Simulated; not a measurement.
**From ZnSe to CdSe**

System: ZnSe (P6₃mc, 4 atoms in the cell).
Method of run A: DFT PBE, scalar-relativistic, plane waves, PAW, no spin polarisation.
System of run B: CdSe (P6₃mc, 4 atoms in the cell).

On run A: The structure was made by swapping elements on the sites of another compound; it need not be a known phase. On run B: The structure was made by swapping elements on the sites of another compound; it need not be a known phase. It belongs to a series of runs on one base structure; here: O -> Se, Zn -> Cd on all its sites. Text and figures count atoms from 1; the logs count them from 0 in places.

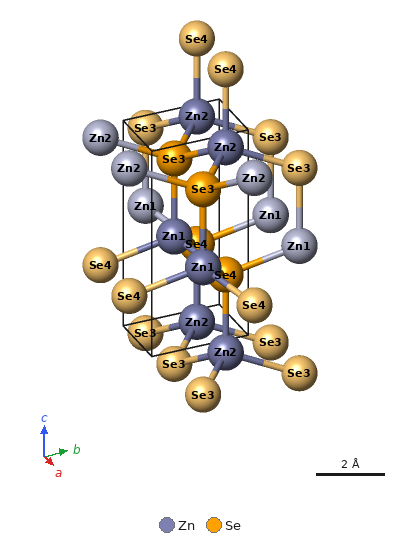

Figure 1. The structure as given in the input (ball-and-stick view of the cell of the calculation, repeated 2 × 1 × 1, seen slightly off an axis; neighbours outside the cell are drawn fainter; atoms are numbered from 1 in the order of the input). Near neighbours in the crystal (not all of them lie inside the picture): Zn has 4 Se at 2.35 to 2.36 Å; Se has 4 Zn at 2.35 to 2.36 Å.

Input file, run A:
```yaml
crystal:
  lattice:
    - [3.862223889, 0.0, 0.0]
    - [-1.9311119445, 3.344784003, 0.0]
    - [0.0, 0.0, 6.233919427]
  atoms:
    - { symbol: Zn, position: [0.6666666667, 0.3333333333, 0.5006021997] }
    - { symbol: Zn, position: [0.3333333333, 0.6666666667, 0.0006021997] }
    - { symbol: Se, position: [0.6666666667, 0.3333333333, 0.8797078003] }
    - { symbol: Se, position: [0.3333333333, 0.6666666667, 0.3797078003] }
basis:
  ecutwfc: 420
kpoints:
  mp_grid: { grid: [6, 6, 4] }
hamiltonian:
  xc: pbe
scf:
  occupations: { method: gaussian, width: 0.1 }
output:
  forces: true
  stress: true
  eigenvalues: true
```

Hardware: 1 thread of an x86-64 CPU, shared host.

Output, shortened to warnings, some set-up lines, iterations and results (run A):
```
Basis set: ecut = 420 eV, 1557 PW (Γ), exchange–correlation on 54×54×90 points (8 copies of the dense FFT grid, shifted against one another)
Symmetry: 12 space group operations
k-points: 21 of 144 (time reversal used)
Initial density: superposition of atomic densities (neutral atoms: chi_scale 0, normalization atom), corrected by the library's trained network
[...]
SCF iter   1: F=—  HF=-17578.568524 eV  |F-HF|=—  |Δ(HF+E_count)|=         —  Δρ=5.35e-4  dr2=1.47e-4  ethr=1.77e-3  ⟨swp⟩=5.7  Hψ=2986  notcnv=0
SCF iter   2: F=—  HF=-17578.568509 eV  |F-HF|=—  |Δ(HF+E_count)|=   1.46e-5  Δρ=4.16e-4  dr2=1.55e-4  ethr=2.63e-7  ⟨swp⟩=2.4  Hψ=1520  notcnv=0
SCF iter   3: F=—  HF=-17578.568496 eV  |F-HF|=—  |Δ(HF+E_count)|=   1.31e-5  Δρ=2.22e-4  dr2=3.93e-5  ethr=2.63e-7  ⟨swp⟩=2.0  Hψ=1269  notcnv=0
SCF iter   4: F=—  HF=-17578.568505 eV  |F-HF|=—  |Δ(HF+E_count)|=   9.30e-6  Δρ=8.55e-5  dr2=6.21e-6  ethr=7.01e-8  ⟨swp⟩=2.0  Hψ=1269  notcnv=0
SCF iter   5: F=—  HF=-17578.568500 eV  |F-HF|=—  |Δ(HF+E_count)|=   4.93e-6  Δρ=3.66e-5  dr2=8.91e-7  ethr=1.11e-8  ⟨swp⟩=2.0  Hψ=1269  notcnv=0
SCF iter   6: F=—  HF=-17578.568500 eV  |F-HF|=—  |Δ(HF+E_count)|=   1.70e-7  Δρ=1.69e-5  dr2=2.10e-7  ethr=1.59e-9  ⟨swp⟩=2.0  Hψ=1269  notcnv=0
SCF iter   7: F=-17578.568500 eV  HF=-17578.568500 eV  |F-HF|=2.89e-8  |Δ(HF+E_count)|=   2.29e-7  Δρ=4.54e-6  dr2=2.22e-8  ethr=1.79e-10  ⟨swp⟩=6.3  Hψ=3080  notcnv=0
SCF 1 converged in 7 iterations: F = -17578.568500 eV  dr2 = 2.22e-8
SCF converged after 7 iterations
Free energy (F): -17578.568500 eV
Harris-Foulkes:  -17578.568500 eV  (|F-HF|=2.89e-8)
Internal energy: -17578.568500 eV  (E = F + TS)
E sigma→0 (E₀):  -17578.568500 eV
Fermi energy:    9.541236 eV
--- Per-component energies (eV) ---
  E_band       = -684.036727
  E_kinetic    = 506.979790
  E_local      = -8426.023044  (includes V_loc(G=0)·N_el)
  E_nonlocal   = 34.191484
  E_hartree    = 3928.189791
  E_xc         = -486.898677
  E_vxc        = -305.788635  (∫ρ·V_xc dr)
  E_paw        = -7475.201664  (= ΣΔE_a)
  E_vpaw       = -349.763171  (= ΣTr[D̂ρ^β])
  E_aug_tail   = -0.001982  (compensation charges beyond the density's cutoff)
  E_ewald      = -5659.804198
  E_smearing   = -0.000000  (= −TS)
  E_closure    = -0.000000  (closes the sum)
  Σ components = -17578.568500   (vs F -17578.568500, Δ=0.00e0)
--- Forces (eV/Å), atoms counted from 1 ---
  atom   1  Zn    -0.00000000    -0.00000000     0.07959603
  atom   2  Zn     0.00000000     0.00000000     0.07959603
  atom   3  Se     0.00000000    -0.00000000    -0.07960130
  atom   4  Se     0.00000000     0.00000000    -0.07960130
  max |Σ_I F_I| component: 1.05e-5 eV/Å
--- Stress (GPa, compression-positive) ---
       12.393049       0.000000       0.000000
        0.000000      12.393049       0.000000
       -0.000000       0.000000      13.564729
  P = ⅓ Tr σ = 12.7836 GPa (127.836 kbar)
```

The input of run B differs as follows (lines with − go, lines with + come):
```diff
-    - [3.862223889, 0.0, 0.0]
-    - [-1.9311119445, 3.344784003, 0.0]
-    - [0.0, 0.0, 6.233919427]
+    - [4.0933123243, 0.0, 0.0]
+    - [-2.0466561621, 3.5449124585, 0.0]
+    - [0.0, 0.0, 6.6069135173]
-    - { symbol: Zn, position: [0.6666666667, 0.3333333333, 0.5006021997] }
-    - { symbol: Zn, position: [0.3333333333, 0.6666666667, 0.0006021997] }
+    - { symbol: Cd, position: [0.6666666667, 0.3333333333, 0.5006021997] }
+    - { symbol: Cd, position: [0.3333333333, 0.6666666667, 0.0006021997] }
```

How does run B compare with run A?

The total energies belong to different systems, so their difference says nothing on which is more stable or more accurate. The gap on the mesh goes from 1.91 to 1.03 eV. The pressure goes from 12.78 to 15.98 GPa. The largest force goes from 0.080 to 0.034 eV/Å. The volume per atom goes from 20.13 to 23.97 Å³. The SCF takes 6 iterations against 7. The plane waves at Γ go from 1557 to 1811.

Output, shortened to warnings, some set-up lines, iterations and results (run B):
```
Basis set: ecut = 420 eV, 1811 PW (Γ), exchange–correlation on 60×60×90 points (8 copies of the dense FFT grid, shifted against one another)
Symmetry: 12 space group operations
k-points: 21 of 144 (time reversal used)
Initial density: superposition of atomic densities (neutral atoms: chi_scale 0, normalization atom), corrected by the library's trained network
[...]
SCF iter   1: F=—  HF=-27448.639163 eV  |F-HF|=—  |Δ(HF+E_count)|=         —  Δρ=7.00e-4  dr2=5.15e-4  ethr=1.77e-3  ⟨swp⟩=6.6  Hψ=3368  notcnv=0  defer=1
SCF iter   2: F=—  HF=-27448.640875 eV  |F-HF|=—  |Δ(HF+E_count)|=   1.71e-3  Δρ=3.39e-4  dr2=1.59e-4  ethr=7.15e-7  ⟨swp⟩=2.3  Hψ=1855  notcnv=0  defer=3
SCF iter   3: F=—  HF=-27448.640876 eV  |F-HF|=—  |Δ(HF+E_count)|=   9.47e-7  Δρ=1.40e-4  dr2=2.24e-5  ethr=2.20e-7  ⟨swp⟩=2.0  Hψ=1244  notcnv=0
SCF iter   4: F=—  HF=-27448.640880 eV  |F-HF|=—  |Δ(HF+E_count)|=   3.91e-6  Δρ=6.03e-5  dr2=3.12e-6  ethr=3.11e-8  ⟨swp⟩=2.0  Hψ=1455  notcnv=0
SCF iter   5: F=—  HF=-27448.640882 eV  |F-HF|=—  |Δ(HF+E_count)|=   2.36e-6  Δρ=3.30e-5  dr2=9.83e-7  ethr=4.33e-9  ⟨swp⟩=2.1  Hψ=1361  notcnv=0
SCF iter   6: F=-27448.640883 eV  HF=-27448.640883 eV  |F-HF|=6.08e-10  |Δ(HF+E_count)|=   7.77e-7  Δρ=8.73e-6  dr2=6.34e-8  ethr=1.39e-10  ⟨swp⟩=6.0  Hψ=3996  notcnv=0
SCF 1 converged in 6 iterations: F = -27448.640883 eV  dr2 = 6.34e-8
SCF converged after 6 iterations
Free energy (F): -27448.640883 eV
Harris-Foulkes:  -27448.640883 eV  (|F-HF|=6.08e-10)
Internal energy: -27448.640883 eV  (E = F + TS)
E sigma→0 (E₀):  -27448.640883 eV
Fermi energy:    10.535470 eV
--- Per-component energies (eV) ---
  E_band       = -1632.179763
  E_kinetic    = 1257.057682
  E_local      = -12015.724811  (includes V_loc(G=0)·N_el)
  E_nonlocal   = -1126.087404
  E_hartree    = 5768.489362
  E_xc         = -566.977188
  E_vxc        = -646.532958  (∫ρ·V_xc dr)
  E_paw        = -11987.048920  (= ΣΔE_a)
  E_vpaw       = -637.866504  (= ΣTr[D̂ρ^β])
  E_aug_tail   = -0.001140  (compensation charges beyond the density's cutoff)
  E_ewald      = -8778.348462
  E_smearing   = -0.000000  (= −TS)
  E_closure    = -0.000000  (closes the sum)
  Σ components = -27448.640883   (vs F -27448.640883, Δ=0.00e0)
--- Forces (eV/Å), atoms counted from 1 ---
  atom   1  Cd    -0.00000000    -0.00000000     0.03351472
  atom   2  Cd     0.00000000     0.00000000     0.03351472
  atom   3  Se    -0.00000000     0.00000000    -0.03351482
  atom   4  Se     0.00000000     0.00000000    -0.03351482
  max |Σ_I F_I| component: 1.94e-7 eV/Å
--- Stress (GPa, compression-positive) ---
       15.939173       0.000000       0.000000
        0.000000      15.939173      -0.000000
        0.000000      -0.000000      16.065771
  P = ⅓ Tr σ = 15.9814 GPa (159.814 kbar)
```

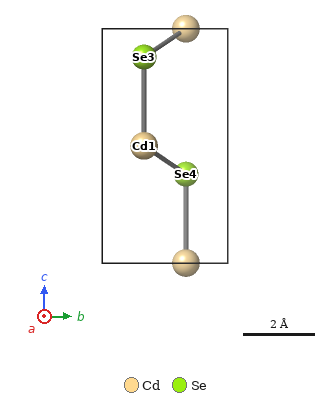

Figure 2. The input structure of run B (ball-and-stick view of the cell of the calculation, along the a axis; atoms are numbered from 1 in the order of the input).

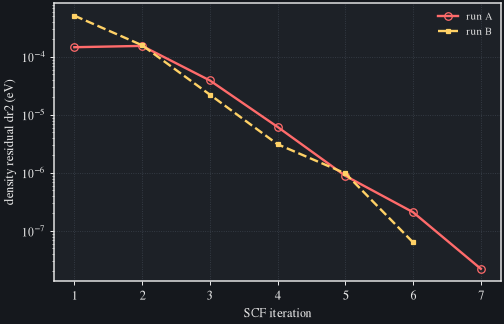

Figure 3. Convergence of the two runs: density residual dr2 against the SCF iteration. Run A takes 7 iterations in all, and run B takes 6.

The two runs side by side:

| quantity | run A | run B |
| --- | --- | --- |
| outcome | converged | converged |
| free energy per atom (eV) | −4394.6421 | −6862.1602 |
| gap on the mesh (eV) | 1.91 | 1.03 |
| pressure (GPa) | 12.78 | 15.98 |
| volume per atom (Å³) | 20.13 | 23.97 |
| largest force (eV/Å) | 0.080 | 0.034 |
| SCF iterations | 7 | 6 |
| irreducible k-points | 21 | 21 |
| plane waves at Γ | 1557 | 1811 |
| wall time (shared host) | 4 s | 4.8 s |

For run A: The cell is under a pressure of 12.8 GPa at this level, so it is not at its volume of zero pressure. For run B: The cell is under a pressure of 16.0 GPa at this level, so it is not at its volume of zero pressure.

Hardware for the timed runs behind this: 1 to 2 threads of AMD EPYC 7R43 (Zen 3), where recorded. Some machines were shared with other jobs. The program was a development build.
